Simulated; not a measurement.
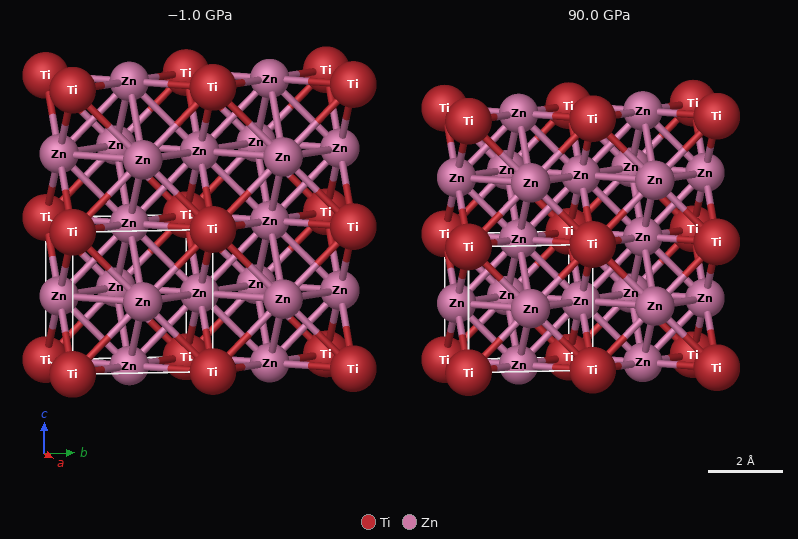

Solid TiZn$_{3}$ (set up in Pm-3m), relaxed (cell and atoms) at several target pressures. The picture shows the first and the last member. The picture is a ball-and-stick view of the cell of the calculation, repeated 1 × 2 × 2 with one cell outlined, seen slightly off an axis.

Computed with an electronic-structure code: DFT r2SCAN, scalar-relativistic, plane waves, PAW. Settings: plane-wave cutoff 500 eV; k-point mesh 10 × 10 × 10 at −1.0 to 12.0, 12 × 12 × 12 at 25.0 to 90.0 GPa; occupations gaussian; smearing width 0.1 eV; no spin polarisation; cell and atoms relaxed; force threshold 0.008 eV/Å.

```
pressure (GPa)  volume (Å³/atom)  a (Å)
          −1.0            14.728  3.891
           0.0            14.587  3.879
           1.0            14.459  3.867
           4.0            14.104  3.835
          12.0                 ?      ?
          25.0            12.477  3.682
          50.0            11.343  3.567
          90.0            10.203  3.443
```

Q: One row is withheld. What does the calculation give there?

A: Murnaghan's form V = V₀(1 + B′P/B₀)^(−1/B′), with V₀ = 14.587 Å³ from the row at zero pressure, fits the other rows with B₀ = 116 GPa and B′ = 3.92 (largest miss 0.019 Å³). At 12.0 GPa it gives 14.587 × (1 + 3.92 × 12.0/116)^(−1/3.92) = 13.374 Å³ per atom. The calculation gives 13.366 Å³/atom (a = 3.767 Å). The estimate is 0.008 Å³/atom too high. From the first member to the last: Ti–Zn 2.751 → 2.435 Å, Zn–Zn 2.751 → 2.435 Å.

The whole series:

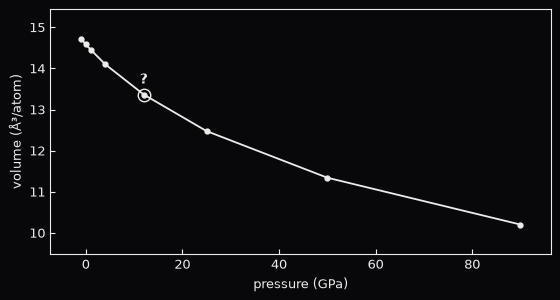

Whether another phase lies lower wasn't checked.

Time and hardware: 8 of the runs behind this (inputs of 4 atoms) took 32 to 71 s of wall time each (median 54 s), on one thread of Arm Neoverse V1 or Intel Xeon Platinum 8259CL (Skylake/Cascade Lake). Among them: r2SCAN cell relaxation, 64 s. Launch command: `dft run input.yaml --threads 1 --pin off --max-ram 2560MiB --backend cpu --events-out ev --progress --plain --runs-dir out`. The hosts were shared with other jobs. The program was a development build.
